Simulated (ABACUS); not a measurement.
## A series of single points on AlN

System: AlN (4 atoms in the cell).
Method: Kohn-Sham DFT of a periodic cell, PBEsol, PseudoDojo NC SR 0.4.1 PBEsol standard, no spin polarisation (ABACUS 3.10.1).

The 7 runs differ only in the geometry, by an even scaling of the cell at fixed fractional positions. The structure derives from an entry of the Crystallography Open Database.

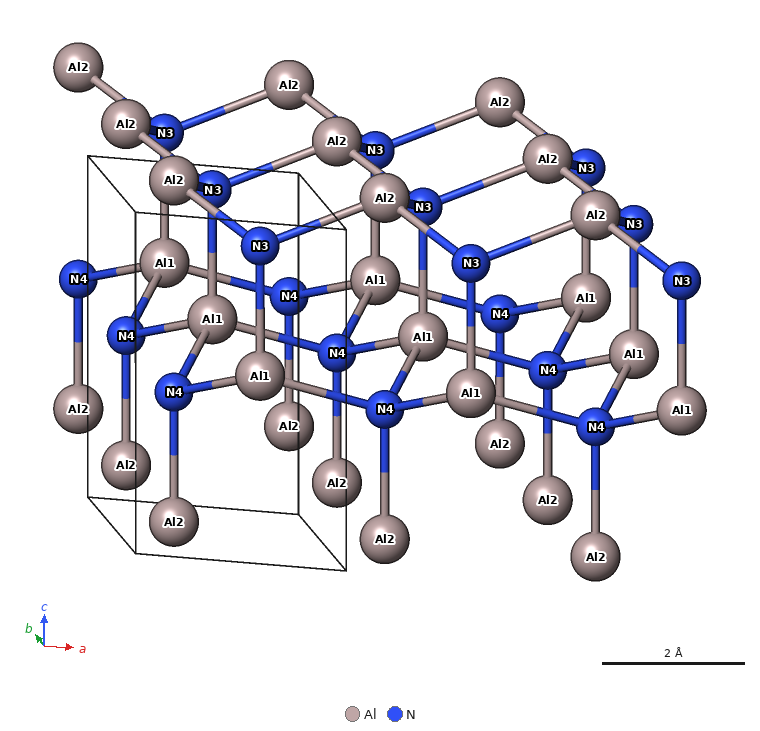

Figure 1. The structure of run 4 (ball-and-stick view of the cell of the calculation, repeated 3 × 3 × 1, seen slightly off an axis; atoms are numbered from 1 in the order of the input). An atom can appear more than once, as a periodic image.

## Input of run 4
```
INPUT_PARAMETERS
suffix              AlN
calculation         scf
basis_type          pw
pseudo_dir          ./
symmetry            1
dft_functional      pbesol
ecutwfc             84
pseudo_rcut         7
nspin               1
nbands              12
ks_solver           dav
smearing_method     fd
smearing_sigma      0.00367493
scf_thr             1e-08
scf_nmax            100
mixing_type         broyden
mixing_beta         0.7
cal_force           1
cal_stress          1
kpar                4
```

## File STRU of run 4
```
ATOMIC_SPECIES
Al 26.9815 Al.upf
N 14.0070 N.upf

LATTICE_CONSTANT
1.8897261246

LATTICE_VECTORS
3.1130000000 0.0000000000 0.0000000000
-1.5565000000 2.6959370820 0.0000000000
0.0000000000 0.0000000000 4.9810000000

ATOMIC_POSITIONS
Direct

Al
0.0
2
0.6666666667 0.3333333333 0.5000000000 1 1 1
0.3333333333 0.6666666667 0.0000000000 1 1 1

N
0.0
2
0.6666666667 0.3333333333 0.8800000000 1 1 1
0.3333333333 0.6666666667 0.3800000000 1 1 1
```

## File KPT of run 4
```
K_POINTS
0
Gamma
10 10 6 0 0 0
```

Command:
```bash
OMP_NUM_THREADS=1 mpirun -np 4 abacus > log
```

Run 6 differs from it as follows:
```diff
-3.1130000000 0.0000000000 0.0000000000
--1.5565000000 2.6959370820 0.0000000000
-0.0000000000 0.0000000000 4.9810000000
+3.1539652241 0.0000000000 0.0000000000
+-1.5769826120 2.7314140067 0.0000000000
+0.0000000000 0.0000000000 5.0465469904
```

## Results, with one run withheld

| run | volume per atom (Å³) | free energy per atom, from the lowest run given (meV) | pressure (GPa) | gap on the mesh (eV) |
| --- | --- | --- | --- | --- |
| 1 | 9.824 | 26.77 | 14.22 | 4.69 |
| 2 | 10.033 | 11.63 | 9.05 | 4.50 |
| 3 | 10.242 | 2.90 | 4.37 | 4.31 |
| 4 | 10.451 | 0.00 | 0.12 | 4.14 |
| 5 | 10.660 | 2.37 | −3.73 | 3.96 |
| 6 | 10.869 | ? | ? | ? |
| 7 | 11.078 | 21.03 | −10.38 | 3.64 |

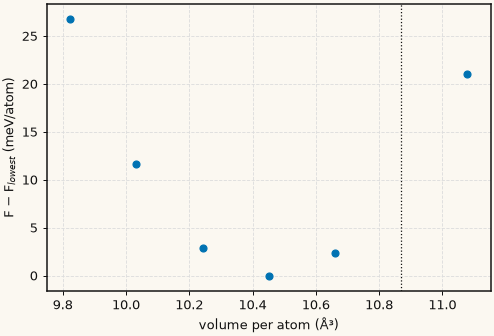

Figure 2. Free energy per atom of the runs given; the dotted line marks run 6.

Estimate the energy of run 6 from the others.

A cubic polynomial in V^(−2/3) (the Birch–Murnaghan form), fitted to the 6 runs given, misses them by under 0.01 meV per atom. With x = V^(−2/3) − 0.21032 Å⁻², it reads F = 0.4958 + 822.83 x + 3.3815e+05 x² − 96108 x³ (meV per atom). At run 6 it gives 9.53 meV per atom, and the run itself gives 9.53. The slope of the fit gives a pressure −dF/dV of −7.21 GPa there, and the run prints −7.22 GPa. The fit has its minimum at 10.458 Å³ per atom, where V d²F/dV² gives 202 GPa. Cell shape and fractional positions are held, so this is the stiffness under even scaling; the relaxed bulk modulus wasn't computed. The gap on the mesh goes, without turning, from 4.69 eV in run 1 to 3.64 eV in run 7; run 6 has 3.80 eV. These are gaps of this functional on this mesh, which can miss the band edges; they aren't the measured gap.

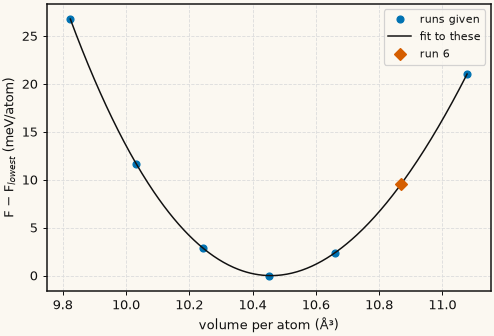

Figure 3. The fit and the withheld run.

## Some lines of the output (run 6)
```
[...]
 E_Fermi        0.7378108475         10.0384315728
 E_Fermi        0.5682866638         7.7319367249
 E_Fermi        0.5723235477         7.7868613478
 E_Fermi        0.5720319541         7.7828940141
 E_Fermi        0.5721584746         7.7846154139
 E_Fermi        0.5719981734         7.7824344042
 E_Fermi        0.5719575380         7.7818815308
 E_Fermi        0.5719751241         7.7821208027
 E_KS(sigma->0) -51.0570397945       -694.6666642184
 E_Fermi        0.5719818372         7.7822121384
 final etot is -694.66666422 eV
 EFERMI = 7.7822121384 eV
 TOTAL-PRESSURE: -72.189605 KBAR
 !FINAL_ETOT_IS -694.6666642184109151 eV
```

Run times: 7 timed runs behind this (PBEsol equation of state; inputs of 4 atoms) took 16 to 17 s of wall time each (median 17 s), on 4 MPI ranks of AMD EPYC 7R43 (Zen 3). The hosts were shared with other jobs.
